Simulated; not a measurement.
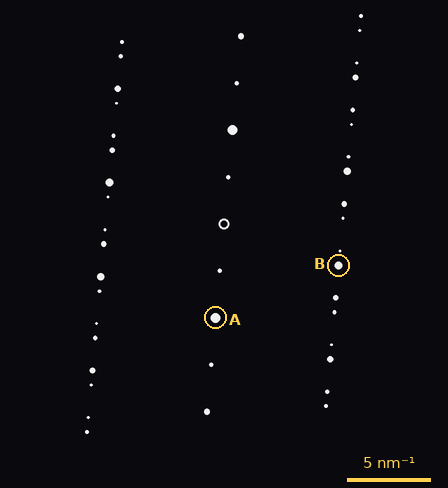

Simulated selected-area electron diffraction pattern (200 kV, kinematic approximation, thin crystal, B = 0.5 Å² for all atoms). Two individuals of a reflection twin are superposed (a geometric construction: whether this twin forms is not tested; the second individual is smaller and so fainter). Crystal: Sb, space group R-3m (No. 166), a = 4.291 Å, c = 10.976 Å (hexagonal axes), zone axis [101]. Structure: the geometry relaxed with DFT, LDA (PW92), plane waves (420 eV) with PAW, scalar-relativistic.

| atom | site | symmetry | x | y | z |
| --- | --- | --- | --- | --- | --- |
| Sb | 6c | 3m | 0.0000 | 0.0000 | 0.2359 |

In the first individual spot A is -2 2 2 and spot B is -2 -1 2.

**Find the twin plane.**

(1-1-1). The spot positions of the combined pattern are mirror-symmetric about the row through 1 -1 -1 (d = 3.520 Å), which both individuals share, while a single individual has only symmetry 2 without that mirror line. Friedel's law adds a mirror line at right angles, along which no low-index reflection lies.

**Which other reflections coincide?**

Within the frame only the reflections of the common row coincide.

A run of the calculation behind this (2 atoms in its input) took 11 s of wall time on 4 threads (processor not recorded). The program was a development build.
